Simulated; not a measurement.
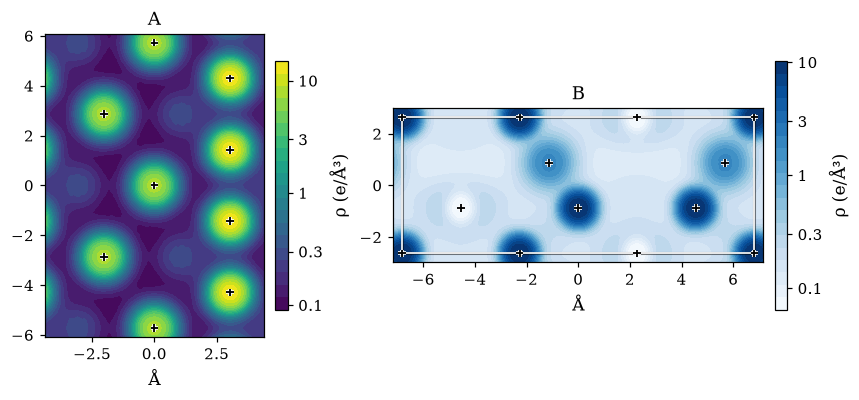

The valence pseudo-density of 2 systems, each on a plane through atoms (crosses mark nuclei in the plane).

Method: DFT PBEsol, scalar-relativistic, plane waves, PAW.

System 1: BiAu2, the (110) plane of the conventional cell. Space group Fd-3m; changed on purpose from its base cell (volume × 1.06); computed pressure about −6 GPa in this cell.

```yaml
crystal:
  lattice:
    - [8.10025, 0.00000, 0.00000]
    - [0.00000, 8.10025, 0.00000]
    - [0.00000, 0.00000, 8.10025]
  atoms:
    - { symbol: Bi, position: [0.50000, 0.00000, 0.00000] }
    - { symbol: Bi, position: [0.00000, 0.50000, 0.00000] }
    - { symbol: Bi, position: [0.00000, 0.00000, 0.50000] }
    - { symbol: Bi, position: [0.50000, 0.50000, 0.50000] }
    - { symbol: Bi, position: [0.75000, 0.25000, 0.25000] }
    - { symbol: Bi, position: [0.25000, 0.75000, 0.25000] }
    - { symbol: Bi, position: [0.25000, 0.25000, 0.75000] }
    - { symbol: Bi, position: [0.75000, 0.75000, 0.75000] }
    - { symbol: Au, position: [0.12500, 0.12500, 0.12500] }
    - { symbol: Au, position: [0.62500, 0.62500, 0.12500] }
    - { symbol: Au, position: [0.62500, 0.12500, 0.62500] }
    - { symbol: Au, position: [0.12500, 0.62500, 0.62500] }
    - { symbol: Au, position: [0.12500, 0.37500, 0.37500] }
    - { symbol: Au, position: [0.62500, 0.87500, 0.37500] }
    - { symbol: Au, position: [0.62500, 0.37500, 0.87500] }
    - { symbol: Au, position: [0.12500, 0.87500, 0.87500] }
    - { symbol: Au, position: [0.37500, 0.37500, 0.12500] }
    - { symbol: Au, position: [0.87500, 0.87500, 0.12500] }
    - { symbol: Au, position: [0.87500, 0.37500, 0.62500] }
    - { symbol: Au, position: [0.37500, 0.87500, 0.62500] }
    - { symbol: Au, position: [0.37500, 0.12500, 0.37500] }
    - { symbol: Au, position: [0.87500, 0.62500, 0.37500] }
    - { symbol: Au, position: [0.87500, 0.12500, 0.87500] }
    - { symbol: Au, position: [0.37500, 0.62500, 0.87500] }
```

System 2: Ti2AlC, the (110) plane of the conventional cell. Space group P6₃/mmc; a structure from a database of computed crystals, not necessarily the ambient phase; computed without spin polarisation.

```cif
data_structure
_symmetry_space_group_name_H-M 'P 1'
_symmetry_Int_Tables_number 1
_cell_length_a 3.0379
_cell_length_b 3.0379
_cell_length_c 13.6365
_cell_angle_alpha 90.000
_cell_angle_beta 90.000
_cell_angle_gamma 120.000
_cell_volume 108.99
loop_
_atom_site_label
_atom_site_type_symbol
_atom_site_fract_x
_atom_site_fract_y
_atom_site_fract_z
_atom_site_occupancy
Ti1 Ti 0.33333 0.66667 0.58328 1
Ti2 Ti 0.66667 0.33333 0.08328 1
Ti3 Ti 0.66667 0.33333 0.41672 1
Ti4 Ti 0.33333 0.66667 0.91672 1
Al1 Al 0.33333 0.66667 0.25000 1
Al2 Al 0.66667 0.33333 0.75000 1
C1 C 0.00000 0.00000 0.50000 1
C2 C 0.00000 0.00000 0.00000 1
```

Question: Which map belongs to which system?

Answer: Panel A is system 1, BiAu2: the plane holds Bi and Au. Au–Au (2.86 Å): the density is about 0.31 e/Å³ at the midpoint. Panel B is system 2, Ti2AlC: the plane holds Ti, Al and C. Ti–C (2.09 Å): ρ is about 0.58 e/Å³ halfway.

Time and hardware: of two timed runs behind this (PBEsol single point; inputs of 6 to 8 atoms), the shorter took 7.8 s of wall time and the longer 12 s, on 2 threads of Arm Neoverse V2. Launch command: `dft run input.yaml --threads 2 --pin off --max-ram 5120MiB --backend cpu --events-out ev --progress --plain --runs-dir out`. The hosts were shared, so the times are rough. The program was a development build.
